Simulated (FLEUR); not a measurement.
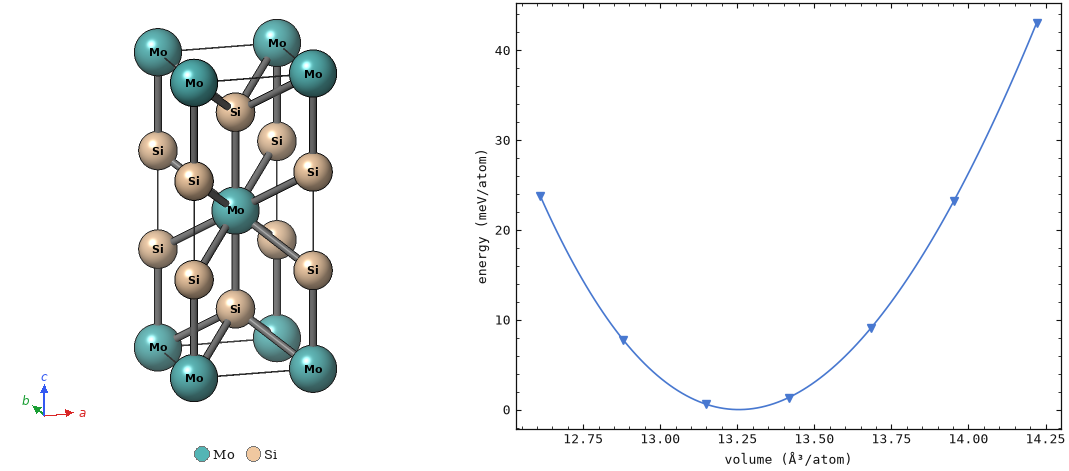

Computed with FLEUR MaX-R8.1 (later development tree): all-electron LAPW DFT, no spin polarisation; energies at scaled volumes of the given cell, shape and fractions fixed, counted from the fit's minimum, third-order Birch-Murnaghan fit. Level: PBEsol.

k mesh 12×12×12; occupations Fermi–Dirac; smearing width 0.05 eV; potentials all electron; program settings basis FLAPW, kmax 4.41 1/bohr.

Starting cell:
```yaml
crystal:
  lattice:
    - [-1.60000, 1.60000, 3.93050]
    - [1.60000, -1.60000, 3.93050]
    - [1.60000, 1.60000, -3.93050]
  atoms:
    - { symbol: Mo, position: [0.00000, 0.00000, 0.00000] }
    - { symbol: Si, position: [0.66700, 0.66700, 0.00000] }
    - { symbol: Si, position: [0.33300, 0.33300, 0.00000] }
```

Caption: Energy against volume for Si₂Mo, space group I4/mmm (No. 139). The conventional cell is drawn beside the plot.

A third-order Birch–Murnaghan fit gives V0 = 13.26 Å³/atom, B0 = 222 GPa and B′ = 4.4. The energy is 23.73 meV/atom at volume 12.61 Å³/atom and 43.06 meV/atom at 14.22 Å³/atom; the lowest computed point is at volume 13.15 Å³/atom (0.60 meV/atom), and no other minimum shows.

Limits of the calculation: the atomic fractions, and in a volume scan the shape, are frozen while scaling, which makes layered, chain and framework solids too stiff.
